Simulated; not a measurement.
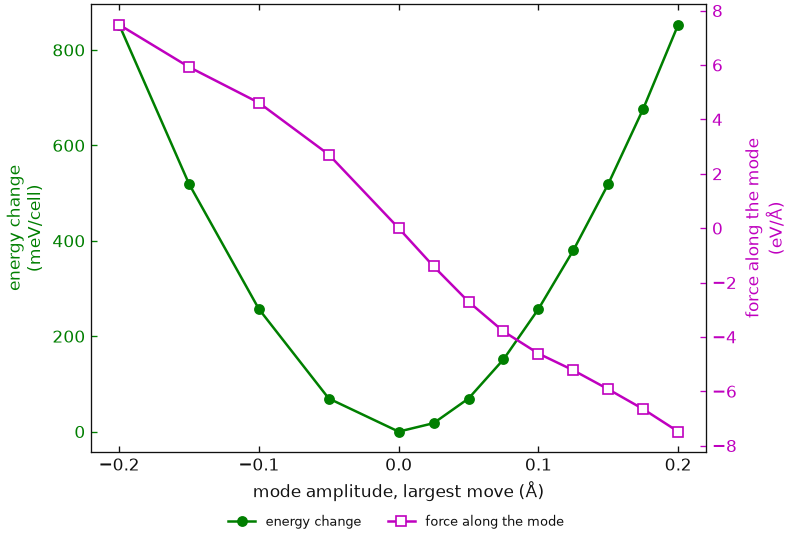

The plot gives the computed energy change and force along the mode against mode amplitude for W, space group Fm-3m (No. 225).

Starting cell:
```xyz
2
Lattice="0.0000 -2.0300 -2.0300 0.0000 2.0300 -2.0300 4.0600 0.0000 0.0000" Properties=species:S:1:pos:R:3 pbc="T T T"
W     2.0300    0.0000   -2.0300
W     0.0000    0.0000    0.0000
```

Displacement pattern for amplitude 1 (x, y, z for each atom, in the order of the cell):
```json
{"atom": "W1", "x": "1.00", "y": "0.00", "z": "0.00"}
{"atom": "W2", "x": "-1.00", "y": "0.00", "z": "0.00"}
```

Method: a normal mode of the cell frozen into a crystal at growing amplitude, by plane-wave density functional theory with PAW datasets, free energies less that of the undisturbed cell; scalar-relativistic. Level: r2SCAN, no spin polarisation.

wave cutoff 500 eV; k mesh 16×16×12; occupations Gaussian; smearing width 0.15 eV; k shift (0, 0, 0) (mesh steps); start as given.

The points at mode amplitude −0.15, −0.05, 0.1 and 0.2 follow from computed ones by symmetry.

Is the starting structure at a minimum along this coordinate?

Answer. Yes: the energy rises on both sides of the starting structure, which is therefore a minimum along this path.

What does the force along the mode do across the range?

Answer. It falls from 7.5 eV/Å at mode amplitude −0.200 Å to −7.5 eV/Å at 0.200 Å, and changes sign near 0.000 Å.

What does the calculation give for the phonon wavenumber?

Answer. 206 cm⁻¹.

Keep in mind: reference crystal is not relaxed.

Run times: 9 of the runs behind this (r2SCAN single point; inputs of 2 atoms) took 13 to 18 s of wall time each (median 14 s), on 2 threads of Arm Neoverse V1. Launch command: `dft run input.yaml --threads 2 --pin off --max-ram 5120MiB --backend cpu --events-out ev --progress --plain --runs-dir out`. The hosts were shared with other jobs. The program was a development build.
